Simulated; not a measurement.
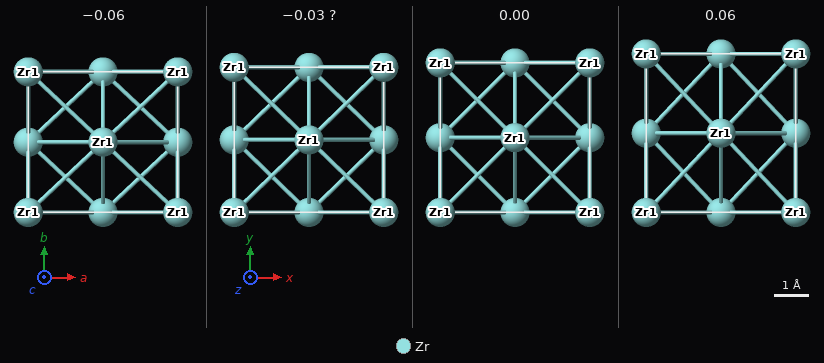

A scan of a crystal of Zr (Fm-3m): the cell is strained along y alone, with the atoms kept at their fractional coordinates. x, y and z are the Cartesian axes of the input. The picture is a ball-and-stick view of the conventional cell (4 times the calculation's cell), seen along the c axis. Lengths and directions refer to the drawn axes.

Level of theory: DFT PBE, scalar-relativistic, plane waves, PAW. (plane-wave cutoff 420 eV; k-point mesh 18 × 18 × 18; occupations gaussian; smearing width 0.15 eV; no spin polarisation). Energies (free energies at the smearing named) are counted from the cell as listed in its source, which wasn't relaxed.

```csv
strain,energy change (meV/atom)
−0.060,40.7
−0.045,24.4
−0.030,?
0.000,0.0
0.015,−0.4
0.045,9.4
0.060,19.1
```

**One row is withheld. What is its energy?**

A straight line between the two neighbours gives 16.3 meV/atom. A cubic through the four nearest rows (−0.060, −0.045, 0.000, 0.015) gives, with Lagrange weights, (−0.3000)(40.7) + (1.0000)(24.4) + (0.5000)(0.0) + (−0.2000)(−0.4) = 12.3 meV/atom. The calculation gives 12.3 meV/atom, so the cubic is right to the digits shown and the straight line 4.0 meV/atom too high, as the curve bends upwards here.

The whole profile:

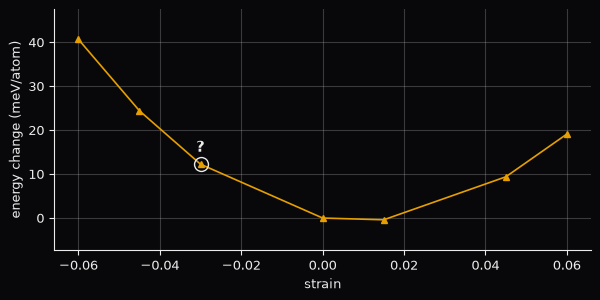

Run times: 7 of the runs behind this (PBE single point) needed 2 to 4.4 s of wall time each (median 4.3 s), on one thread (processor not recorded). The program was a development build.
